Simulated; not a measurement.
# TiGa: further runs on a relaxed guess, part 2 of 2

This session takes a relaxed cell of TiGa and sets out to compute bands, density of states and charges, tighten the relaxation, compute its phonons and get its elastic tensor.

DFT PBE, scalar-relativistic, plane waves, PAW.

### 5 Phonons at the zone centre

Input file input.yaml:

```yaml
crystal:
  lattice:
    - [2.8212394266, 0.0, 0.0]
    - [0.0, 2.8212394266, 0.0]
    - [0.0, 0.0, 3.9690251543]
  atoms:
    - { symbol: Ti, position: [0.5, 0.5, 0.5] }
    - { symbol: Ga, position: [0.0, 0.0, 0.0] }
basis:
  ecutwfc: 420
kpoints:
  mp_grid: { grid: [20, 20, 14] }
hamiltonian:
  xc: pbe
scf:
  occupations: { method: fermi_dirac, width: 0.15 }
output:
  eigenvalues: true
phonons:
  method: dfpt
  eigenvectors: true
```

The run is started by

```console
$ dft run input.yaml --threads 1 --pin off --max-ram 2560MiB --backend cpu --events-out ev --progress --plain --runs-dir out
```

What it wrote, cut to the lines that bear on the results:

```text
Warning: RAYON_NUM_THREADS=1 ignored (pool sized by the plan → 1); use --threads N
zone centre: on kpoints.mp_grid the ground state, and the responses unless they are solved on pairs of k-points, stand on 968 of the mesh's 5600 k-points, reduced under 8 symmetry operations, with k and −k counted as one. Each operation leaves every solved displacement unchanged or reverses it
[...]
Pseudopotentials: kind: paw
Pseudopotential: Ti, paw, valence charge 12, recommended cutoff 420 eV (normal), Ti.paw
Pseudopotential: Ga, paw, valence charge 13, recommended cutoff 420 eV (normal), Ga.paw
Functional definition: PBE
[...]
Crystal: 2 atoms, lattice volume = 31.591 Å³
Basis set: ecut = 420 eV, 633 PW (Γ), exchange–correlation on 40×40×54 points (8 copies of the dense FFT grid, shifted against one another)
Bands: 17, of which v1, the nominal top of the filled ones, is band 13 counted from 1 (12 counted from 0)
[...]
SCF converged after 8 iterations
Free energy (F): -6283.680002 eV
[...]
E sigma→0 (E₀):  -6283.624447 eV
Entropy (-TS):   -0.111110 eV (-55.555 meV/atom)
Fermi energy:    13.497548 eV
[...]
--- Band table (eV; the first three rows and the last of 968) ---
  k-point 0: bands = ["-43.2693", "-19.6782", "-19.2344", "-19.2344", "-1.3296", "-1.1523", "-0.9791", "-0.9791", "-0.9437", "3.2884", "11.8130", "12.5615", "13.0414", "15.6222", "15.6222", "16.6382", "20.0082"]
[...]
--- Phonons (Γ-DFPT): 4 representative perturbations + reference, on 968 of 5600 k-points (Σ response iterations 12) ---
  k mesh reduced under 8 symmetry operations, with k and −k counted as one. Each operation leaves every solved displacement unchanged or reverses it
  ASR residual: 1.588e-3 → 0.000e0 eV/Å²; symmetrization residual: 4.262e-6 eV/Å²
  ASR residual per site (eV/Å²): 1.59e-3 4.12e-6
  Γ frequencies (cm⁻¹): 0.00 0.00 0.00 188.20 188.20 258.12
  non-analytic LO–TO correction: not included (Born effective charges unavailable; polar crystals: no LO–TO splitting at Γ)
```

Run time: 5.5 min. Hardware: 1 thread of AMD EPYC (Zen 3), shared host; peak memory 1.8 GiB.

Optical levels at the zone centre, without the three acoustic modes (i: imaginary):

```
cm⁻¹   meV  modes
 188  23.3      2
 258  32.0      1
```

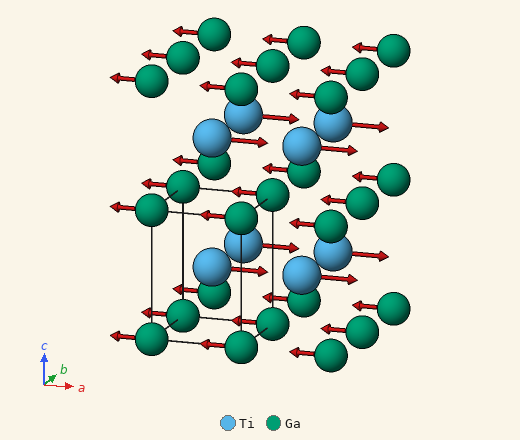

Displacements in the lowest optical mode (188 cm⁻¹), as red arrows in proportion to each atom's move. It is one member of a degenerate level, so its direction within the level is arbitrary.

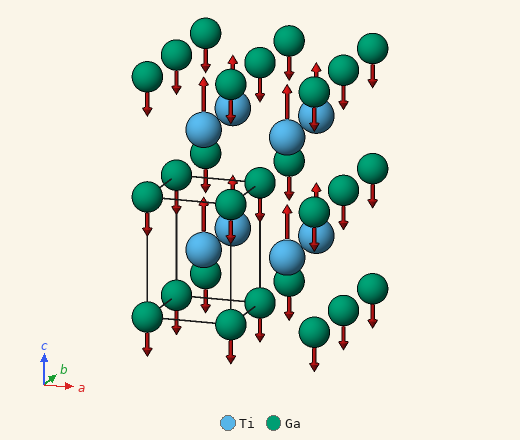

Displacements in the highest mode (258 cm⁻¹), as red arrows in proportion to each atom's move.

### 6 Elastic constants, atoms relaxed

input.yaml, as its differences from that of step 5:

```diff
@@ -17,5 +17,7 @@
 output:
+  forces: true
+  stress: true
   eigenvalues: true
-phonons:
-  method: dfpt
-  eigenvectors: true
+elastic:
+  mode: relaxed_ion
+  amplitude: 0.005
```

The run is started by

```console
$ dft run input.yaml --threads 1 --pin off --max-ram 2560MiB --backend cpu --events-out ev --progress --plain --runs-dir out
```

What it wrote:

```text
Warning: RAYON_NUM_THREADS=1 ignored (pool sized by the plan → 1); use --threads N
band count auto-derived: 18 (N_el = 25.0; filled up to band 13; 17 by the electrons, moments and atoms)
[... 9 set-up lines as earlier in the session ...]
Crystal: 2 atoms, lattice volume = 31.591 Å³
Basis set: ecut = 420 eV, 633 PW (Γ), exchange–correlation on 40×40×54 points (8 copies of the dense FFT grid, shifted against one another)
Bands: 18, of which v1, the nominal top of the filled ones, is band 13 counted from 1 (12 counted from 0)
[... 2 set-up lines as earlier in the session ...]
k-points: 528 of 5600
[... 8 set-up lines as earlier in the session ...]
SCF iter   1: F=—  HF=-6283.679986 eV  |F-HF|=—  |Δ(HF+E_count)|=         —  Δρ=2.94e-3  dr2=8.61e-4  ethr=1.77e-3  ⟨swp⟩=4.8  Hψ=39108  notcnv=0
preconditioner: auto → none  [metal: Δε(μ)=0.001 eV  Ē_g=13.133 eV  σ=0.150 eV  W_gap=0.00  n_scr=6 (ndim 8)  ℏωp=27.2 eV  f_vac=0.000  D(μ)=1.49/eV (n_scr^D=14)  sad-step TF]
SCF iter   2: F=—  HF=-6283.679923 eV  |F-HF|=—  |Δ(HF+E_count)|=   6.30e-5  Δρ=1.73e-3  dr2=3.41e-4  ethr=3.45e-6  ⟨swp⟩=1.7  Hψ=14579  notcnv=0
SCF iter   3: F=—  HF=-6283.680062 eV  |F-HF|=—  |Δ(HF+E_count)|=   1.39e-4  Δρ=1.20e-4  dr2=3.11e-6  ethr=1.36e-6  ⟨swp⟩=1.0  Hψ=9506  notcnv=0
SCF iter   4: F=—  HF=-6283.680003 eV  |F-HF|=—  |Δ(HF+E_count)|=   5.92e-5  Δρ=7.34e-5  dr2=9.56e-7  ethr=1.24e-8  ⟨swp⟩=2.0  Hψ=13921  notcnv=0
SCF iter   5: F=—  HF=-6283.680002 eV  |F-HF|=—  |Δ(HF+E_count)|=   9.91e-7  Δρ=1.27e-5  dr2=2.79e-8  ethr=3.83e-9  ⟨swp⟩=2.0  Hψ=13720  notcnv=0
SCF iter   6: F=—  HF=-6283.680002 eV  |F-HF|=—  |Δ(HF+E_count)|=  5.65e-10  Δρ=1.91e-6  dr2=5.80e-10  ethr=1.12e-10  ⟨swp⟩=2.0  Hψ=13781  notcnv=0
SCF iter   7: F=—  HF=-6283.680002 eV  |F-HF|=—  |Δ(HF+E_count)|=  2.94e-10  Δρ=4.04e-7  dr2=3.69e-11  ethr=2.32e-12  ⟨swp⟩=2.0  Hψ=14102  notcnv=0
SCF iter   8: F=—  HF=-6283.680002 eV  |F-HF|=—  |Δ(HF+E_count)|=  1.82e-12  Δρ=8.55e-8  dr2=1.46e-12  ethr=1.48e-13 (applied; sched 1.00e-12)  ⟨swp⟩=2.3  Hψ=15164  notcnv=0
SCF iter   9: F=-6283.680002 eV  HF=-6283.680002 eV  |F-HF|=9.09e-13  |Δ(HF+E_count)|=    0.00e0  Δρ=6.50e-9  dr2=7.88e-15  ethr=1.00e-12  ⟨swp⟩=4.0  Hψ=30191  notcnv=0
SCF 1 converged in 9 iterations: F = -6283.680002 eV  dr2 = 7.88e-15
Crystal: 2 atoms, lattice volume = 31.275 Å³
Basis set: ecut = 420 eV, 621 PW (Γ), exchange–correlation on 40×40×54 points (8 copies of the dense FFT grid, shifted against one another)
Symmetry: 8 space group operations
k-points: 968 of 5600
Initial density: handed on by an earlier stage of this run
Initial wavefunctions: those handed on with the density
iter 1 solved again at ethr=3.87e-6 eV; its pass at ethr=3.10e-3 eV (dr2=9.67e-4 eV) is discarded
[... 1 line left out ...]
preconditioner: auto → none  [metal: Δε(μ)=0.004 eV  Ē_g=13.168 eV  σ=0.150 eV  W_gap=0.01  n_scr=6 (ndim 8)  ℏωp=27.4 eV  f_vac=0.000  D(μ)=1.46/eV (n_scr^D=14)]
[... 8 lines left out ...]
SCF 2 converged in 9 iterations: F = -6283.678063 eV  dr2 = 1.45e-15
Crystal: 2 atoms, lattice volume = 31.907 Å³
[... 2 lines left out ...]
preconditioner: auto → none  [metal: Δε(μ)=0.002 eV  Ē_g=13.085 eV  σ=0.150 eV  W_gap=0.00  n_scr=6 (ndim 8)  ℏωp=27.1 eV  f_vac=0.000  D(μ)=1.51/eV (n_scr^D=14)]
[... 6 lines left out ...]
SCF 3 converged in 7 iterations: F = -6283.678174 eV  dr2 = 1.92e-14
Crystal: 2 atoms, lattice volume = 31.749 Å³
[... 1 line left out ...]
preconditioner: auto → none  [metal: Δε(μ)=0.000 eV  Ē_g=13.109 eV  σ=0.150 eV  W_gap=0.00  n_scr=6 (ndim 8)  ℏωp=27.2 eV  f_vac=0.000  D(μ)=1.50/eV (n_scr^D=14)]
[... 4 lines left out ...]
SCF 4 converged in 5 iterations: F = -6283.679539 eV  dr2 = 6.67e-14
Crystal: 2 atoms, lattice volume = 31.433 Å³
Basis set: ecut = 420 eV, 629 PW (Γ), exchange–correlation on 40×40×54 points (8 copies of the dense FFT grid, shifted against one another)
[... 1 line left out ...]
preconditioner: auto → none  [metal: Δε(μ)=0.001 eV  Ē_g=13.163 eV  σ=0.150 eV  W_gap=0.00  n_scr=6 (ndim 8)  ℏωp=27.3 eV  f_vac=0.000  D(μ)=1.48/eV (n_scr^D=14)]
[... 4 lines left out ...]
SCF 5 converged in 5 iterations: F = -6283.679520 eV  dr2 = 2.03e-14
Basis set: ecut = 420 eV, 625 PW (Γ), exchange–correlation on 40×40×54 points (8 copies of the dense FFT grid, shifted against one another)
[... 2 lines left out ...]
preconditioner: auto → none  [metal: Δε(μ)=0.010 eV  Ē_g=13.165 eV  σ=0.150 eV  W_gap=0.02  n_scr=6 (ndim 8)  ℏωp=27.4 eV  f_vac=0.000  D(μ)=1.48/eV (n_scr^D=14)]
[... 7 lines left out ...]
SCF 6 converged in 8 iterations: F = -6283.678224 eV  dr2 = 1.73e-14
[... 2 lines left out ...]
preconditioner: auto → none  [metal: Δε(μ)=0.005 eV  Ē_g=13.089 eV  σ=0.150 eV  W_gap=0.01  n_scr=6 (ndim 8)  ℏωp=27.1 eV  f_vac=0.000  D(μ)=1.50/eV (n_scr^D=14)]
[... 6 lines left out ...]
SCF 7 converged in 7 iterations: F = -6283.678256 eV  dr2 = 2.95e-14
[... 1 line left out ...]
preconditioner: auto → none  [metal: Δε(μ)=0.007 eV  Ē_g=13.115 eV  σ=0.150 eV  W_gap=0.01  n_scr=6 (ndim 8)  ℏωp=27.2 eV  f_vac=0.000  D(μ)=1.49/eV (n_scr^D=14)]
[... 4 lines left out ...]
SCF 8 converged in 5 iterations: F = -6283.679560 eV  dr2 = 1.68e-14
[... 1 line left out ...]
preconditioner: auto → none  [metal: Δε(μ)=0.006 eV  Ē_g=13.160 eV  σ=0.150 eV  W_gap=0.01  n_scr=6 (ndim 8)  ℏωp=27.3 eV  f_vac=0.000  D(μ)=1.48/eV (n_scr^D=14)]
[... 4 lines left out ...]
SCF 9 converged in 5 iterations: F = -6283.679561 eV  dr2 = 1.43e-14
Crystal: 2 atoms, lattice volume = 31.590 Å³
Basis set: ecut = 420 eV, 631 PW (Γ), exchange–correlation on 40×40×54 points (8 copies of the dense FFT grid, shifted against one another)
Symmetry: 4 space group operations
k-points: 1562 of 5600
[... 2 lines left out ...]
preconditioner: auto → none  [metal: Δε(μ)=0.000 eV  Ē_g=13.137 eV  σ=0.150 eV  W_gap=0.00  n_scr=6 (ndim 8)  ℏωp=27.2 eV  f_vac=0.000  D(μ)=1.49/eV (n_scr^D=14)]
[... 7 lines left out ...]
SCF 10 converged in 8 iterations: F = -6283.679002 eV  dr2 = 2.41e-14
[... 2 lines left out ...]
preconditioner: auto → none  [metal: Δε(μ)=0.002 eV  Ē_g=13.136 eV  σ=0.150 eV  W_gap=0.00  n_scr=6 (ndim 8)  ℏωp=27.2 eV  f_vac=0.000  D(μ)=1.49/eV (n_scr^D=14)]
[... 6 lines left out ...]
SCF 11 converged in 7 iterations: F = -6283.679002 eV  dr2 = 4.36e-15
[... 1 line left out ...]
preconditioner: auto → none  [metal: Δε(μ)=0.001 eV  Ē_g=13.137 eV  σ=0.150 eV  W_gap=0.00  n_scr=6 (ndim 8)  ℏωp=27.2 eV  f_vac=0.000  D(μ)=1.49/eV (n_scr^D=14)]
[... 3 lines left out ...]
SCF 12 converged in 4 iterations: F = -6283.679751 eV  dr2 = 1.35e-14
[... 4 lines left out ...]
SCF 13 converged in 4 iterations: F = -6283.679751 eV  dr2 = 1.35e-14
k-points: 888 of 5600
[... 2 lines left out ...]
preconditioner: auto → none  [metal: Δε(μ)=0.001 eV  Ē_g=13.139 eV  σ=0.150 eV  W_gap=0.00  n_scr=6 (ndim 8)  ℏωp=27.2 eV  f_vac=0.000  D(μ)=1.49/eV (n_scr^D=14)]
[... 6 lines left out ...]
SCF 14 converged in 7 iterations: F = -6283.679554 eV  dr2 = 8.00e-14
[... 6 lines left out ...]
SCF iter   6: F=—  HF=-6283.679554 eV  |F-HF|=—  |Δ(HF+E_count)|=    0.00e0  Δρ=2.30e-8  dr2=7.92e-14  ethr=1.00e-12  ⟨swp⟩=4.0  Hψ=51859  notcnv=0
SCF iter   7: F=-6283.679554 eV  HF=-6283.679554 eV  |F-HF|=1.82e-12  |Δ(HF+E_count)|=  1.82e-12  Δρ=1.18e-8  dr2=1.89e-14  ethr=1.00e-12  ⟨swp⟩=4.0  Hψ=49206  notcnv=0
SCF 15 converged in 7 iterations: F = -6283.679554 eV  dr2 = 1.89e-14
SCF iter   1: F=—  HF=-6283.679888 eV  |F-HF|=—  |Δ(HF+E_count)|=         —  Δρ=2.81e-5  dr2=5.12e-9  ethr=1.00e-12  ⟨swp⟩=8.7  Hψ=103833  notcnv=0
preconditioner: auto → none  [metal: Δε(μ)=0.007 eV  Ē_g=13.138 eV  σ=0.150 eV  W_gap=0.01  n_scr=6 (ndim 8)  ℏωp=27.2 eV  f_vac=0.000  D(μ)=1.49/eV (n_scr^D=14)]
SCF iter   2: F=—  HF=-6283.679889 eV  |F-HF|=—  |Δ(HF+E_count)|=   5.24e-7  Δρ=1.40e-5  dr2=1.28e-9  ethr=1.00e-12  ⟨swp⟩=1.9  Hψ=24186  notcnv=0
SCF iter   3: F=—  HF=-6283.679889 eV  |F-HF|=—  |Δ(HF+E_count)|=   1.75e-7  Δρ=1.48e-7  dr2=4.61e-12  ethr=1.00e-12  ⟨swp⟩=2.1  Hψ=19134  notcnv=0
SCF iter   4: F=-6283.679889 eV  HF=-6283.679889 eV  |F-HF|=0.00e0  |Δ(HF+E_count)|=  1.82e-12  Δρ=2.04e-8  dr2=3.99e-14  ethr=1.00e-12  ⟨swp⟩=3.0  Hψ=62751  notcnv=0
SCF 16 converged in 4 iterations: F = -6283.679889 eV  dr2 = 3.99e-14
SCF iter   1: F=—  HF=-6283.679888 eV  |F-HF|=—  |Δ(HF+E_count)|=         —  Δρ=2.81e-5  dr2=5.12e-9  ethr=1.00e-12  ⟨swp⟩=8.7  Hψ=107544  notcnv=0
SCF iter   2: F=—  HF=-6283.679889 eV  |F-HF|=—  |Δ(HF+E_count)|=   5.24e-7  Δρ=1.40e-5  dr2=1.28e-9  ethr=1.00e-12  ⟨swp⟩=1.9  Hψ=24337  notcnv=0
SCF iter   3: F=—  HF=-6283.679889 eV  |F-HF|=—  |Δ(HF+E_count)|=   1.75e-7  Δρ=1.43e-7  dr2=4.31e-12  ethr=1.00e-12  ⟨swp⟩=2.1  Hψ=18785  notcnv=0
SCF iter   4: F=-6283.679889 eV  HF=-6283.679889 eV  |F-HF|=9.09e-13  |Δ(HF+E_count)|=  4.55e-12  Δρ=2.04e-8  dr2=3.99e-14  ethr=1.00e-12  ⟨swp⟩=3.0  Hψ=62691  notcnv=0
SCF 17 converged in 4 iterations: F = -6283.679889 eV  dr2 = 3.99e-14
SCF converged after 9 iterations
Free energy (F): -6283.680002 eV
Harris-Foulkes:  -6283.680002 eV  (|F-HF|=9.09e-13)
Internal energy: -6283.568892 eV  (E = F + TS)
E sigma→0 (E₀):  -6283.624447 eV
Entropy (-TS):   -0.111110 eV (-55.555 meV/atom)
Fermi energy:    13.497548 eV
--- Per-component energies (eV) ---
  E_band       = -142.044817
  E_kinetic    = 390.178842
  E_local      = -2418.277141  (includes V_loc(G=0)·N_el)
  E_nonlocal   = 431.654390
  E_hartree    = 1107.897753
  E_xc         = -167.975621
  E_vxc        = -181.863561  (∫ρ·V_xc dr)
  E_paw        = -3034.998918  (= ΣΔE_a)
  E_vpaw       = -579.532919  (= ΣTr[D̂ρ^β])
  E_aug_tail   = 0.000061  (compensation charges beyond the density's cutoff)
  E_ewald      = -2592.048258
  E_smearing   = -0.111110  (= −TS)
  E_closure    = 0.000000  (closes the sum)
  Σ components = -6283.680002   (vs F -6283.680002, Δ=0.00e0)
--- Forces (eV/Å), atoms counted from 1 ---
  atom   1  Ti     0.00000000     0.00000000     0.00000000
  atom   2  Ga    -0.00000000     0.00000000     0.00000000
  max |Σ_I F_I| component: 3.16e-30 eV/Å
--- Stress (GPa, compression-positive) ---
        0.002592       0.000000       0.000000
        0.000000       0.002592       0.000000
        0.000000       0.000000      -0.003634
  P = ⅓ Tr σ = 0.0005 GPa (0.005 kbar)
--- Band table (eV; the first three rows and the last of 528) ---
  k-point 0: bands = ["-43.2693", "-19.6782", "-19.2344", "-19.2344", "-1.3296", "-1.1523", "-0.9791", "-0.9791", "-0.9437", "3.2884", "11.8130", "12.5615", "13.0414", "15.6222", "15.6222", "16.6382", "20.0082", "21.2833"]
  k-point 1: bands = ["-43.2692", "-19.6794", "-19.2344", "-19.2344", "-1.3294", "-1.1508", "-0.9789", "-0.9789", "-0.9437", "3.3363", "11.4984", "12.5643", "13.2127", "15.5875", "15.5875", "16.6382", "20.2410", "21.3815"]
  k-point 2: bands = ["-43.2691", "-19.6827", "-19.2343", "-19.2343", "-1.3287", "-1.1465", "-0.9781", "-0.9781", "-0.9436", "3.4774", "10.8358", "12.5723", "13.4869", "15.4943", "15.4943", "16.6380", "20.8938", "21.6627"]
  k-point 527: bands = ["-43.1526", "-19.6467", "-19.6467", "-19.5805", "-1.2478", "-1.1114", "-1.1114", "-0.9058", "-0.8079", "10.6368", "10.7963", "10.7963", "12.9425", "15.5444", "17.5271", "17.8252", "18.4440", "18.4440"]
--- Elastic constants: 4 strain directions × 4 members + reference (group order 16) ---
  dense FFT box of the reference and of every strained cell: 20×20×27
  strains applied: 11, 33, 23, 12; error gains: componentwise 1.00 (the most a stress slope's error grows in a printed constant), spectral 1.41 (1 for all six strains in a standard setting)
  C = ∂σ_k/∂η_j (tension-positive GPa; Voigt order 11 22 33 23 13 12):
       190.730     61.727     86.677      0.000      0.000     -0.000
        61.727    190.730     86.677      0.000      0.000     -0.000
        86.667     86.667    178.547      0.000      0.000     -0.000
         0.000      0.000      0.000    101.255      0.000      0.000
         0.000      0.000      0.000      0.000    101.255      0.000
        -0.000     -0.000      0.000      0.000      0.000     45.266
  reference stress σ⁰ (GPa):     -0.003     -0.003      0.004     -0.000     -0.000     -0.000
  C* (energy form; C + prestress term) asymmetry max|C*_kj − C*_jk| = 3.645e-3 GPa — a small one proves nothing (zero by symmetry where the batch's group is 432, −43m or m−3m); a large one is finite-difference/SCF noise where every solve meets its electron count
  moduli (Voigt/Reuss/Hill, GPa): K = 114.46/114.32/114.39   G = 71.22/62.34/66.78   E = 167.71   ν = 0.256
  mechanically stable: yes (min eigenvalue of sym C = 45.27 GPa)
  strain η (Voigt 11):  stress-route row diagonal C_11 = 190.73 GPa, energy-path curvature d²(F+E_count+ΔE)/dδ²/Ω₀ = 190.77 GPa
    cells at ±δ against ±2δ: C11 190.76 and 190.86 GPa, apart by 0.05 % of the column's largest entry
         δ    σ_11 (GPa)             F (eV)   n_scf  n_hpsi   n_pw
    -1.000e-2      -1.9893       -6283.6780627       9  334957    629   relax 0 steps, max|allowed force component| 3.13e-30 eV/Å
    -5.000e-3      -0.9761       -6283.6795204       5  276391    630   relax 0 steps, max|allowed force component| 0.00e0 eV/Å
     5.000e-3       0.9316       -6283.6795393       5  324579    637   relax 0 steps, max|allowed force component| 3.16e-30 eV/Å
     1.000e-2       1.8278       -6283.6781744       7  265872    641   relax 0 steps, max|allowed force component| 6.36e-30 eV/Å
  strain η (Voigt 33):  stress-route row diagonal C_33 = 178.55 GPa, energy-path curvature d²(F+E_count+ΔE)/dδ²/Ω₀ = 178.52 GPa
    cells at ±δ against ±2δ: C23 86.70 and 86.78 GPa, apart by 0.04 % of the column's largest entry
         δ    σ_33 (GPa)             F (eV)   n_scf  n_hpsi   n_pw
    -1.000e-2      -1.8170       -6283.6782241       8  169467    629   relax 0 steps, max|allowed force component| 4.73e-30 eV/Å
    -5.000e-3      -0.8980       -6283.6795609       5  170313    629   relax 0 steps, max|allowed force component| 2.55e-29 eV/Å
     5.000e-3       0.8873       -6283.6795604       5  169243    637   relax 0 steps, max|allowed force component| 1.44e-29 eV/Å
     1.000e-2       1.7524       -6283.6782558       7  149948    641   relax 0 steps, max|allowed force component| 5.05e-30 eV/Å
  strain η (Voigt 23):  stress-route row diagonal C_44 = 101.25 GPa, energy-path curvature d²(F+E_count+ΔE)/dδ²/Ω₀ = 101.24 GPa
    cells at ±δ against ±2δ: C44 101.25 and 101.23 GPa, apart by 0.02 % of the column's largest entry
         δ    σ_23 (GPa)             F (eV)   n_scf  n_hpsi   n_pw
    -1.000e-2      -1.0123       -6283.6790019       8  471549    634   relax 0 steps, max|allowed force component| 2.95e-29 eV/Å
    -5.000e-3      -0.5062       -6283.6797506       4  397978    633   relax 0 steps, max|allowed force component| 0.00e0 eV/Å
     5.000e-3       0.5062       -6283.6797506       4  392735    633   relax 0 steps, max|allowed force component| 0.00e0 eV/Å
     1.000e-2       1.0123       -6283.6790019       7  486219    634   relax 0 steps, max|allowed force component| 1.27e-29 eV/Å
  strain η (Voigt 12):  stress-route row diagonal C_66 = 45.27 GPa, energy-path curvature d²(F+E_count+ΔE)/dδ²/Ω₀ = 45.26 GPa
    cells at ±δ against ±2δ: C66 45.26 and 45.24 GPa, apart by 0.04 % of the column's largest entry
         δ    σ_12 (GPa)             F (eV)   n_scf  n_hpsi   n_pw
    -1.000e-2      -0.4524       -6283.6795544       7  269267    634   relax 0 steps, max|allowed force component| 2.56e-29 eV/Å
    -5.000e-3      -0.2263       -6283.6798891       4  227567    634   relax 0 steps, max|allowed force component| 4.93e-32 eV/Å
     5.000e-3       0.2263       -6283.6798891       4  224114    634   relax 0 steps, max|allowed force component| 2.54e-29 eV/Å
     1.000e-2       0.4524       -6283.6795544       7  277755    634   relax 0 steps, max|allowed force component| 3.94e-31 eV/Å
```

Wall time 12 min (1 thread of AMD EPYC (Zen 3), shared host); peak memory 1.1 GiB.

What follows for a polycrystal (Hill averages; density 6.181 g/cm³):

| quantity | value |
| --- | --- |
| bulk modulus B | 114.4 GPa |
| shear modulus G | 66.8 GPa |
| B/G | 1.71 |
| universal anisotropy index | 0.71 |
| sound speeds v_l, v_t | 5737, 3287 m/s |
| Debye temperature Θ | 433 K |

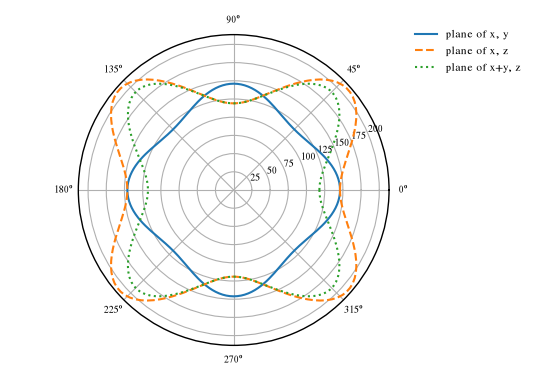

Young's modulus (GPa, as the radius) by direction in planes through the Cartesian axes; the angle runs from the first direction named to the second, and planes that repeat another are left out.

### 7 What came out

The summary covers parts 1 to 2.

| quantity | value |
| --- | --- |
| gap | none (metal) |
| states at the Fermi level | 1.42 per eV per cell |
| Bader charges | Ti +0.86, Ga -0.86 e |
| optical modes at Γ | 188 to 258 cm⁻¹ |
| C11, C12, C44 (relaxed-ion) | 191, 62, 101 GPa |
| C33, C13, C66 (relaxed-ion) | 179, 87, 45 GPa |
| B, G, E (Hill) (relaxed-ion) | 114, 67, 168 GPa |
| Poisson ratio (relaxed-ion) | 0.26 |
| Debye temperature | 433 K |

**Reading.** There is no gap at this level. Of the projected weight within 0.25 eV of the Fermi level, the largest part is Ti 3d (84 %). Charge transfer between the atoms is moderate (Bader charges up to 0.9 e). No zone-centre mode is imaginary. That tests stability at Γ alone. It is stable against strain: the least eigenvalue of C is 45 GPa. B/G = 1.71 lies under 1.75, which by Pugh's rule of thumb suggests brittle behaviour; Young's modulus ranges from about 118 to 209 GPa with direction. For a metal these values are sensitive to the k mesh.
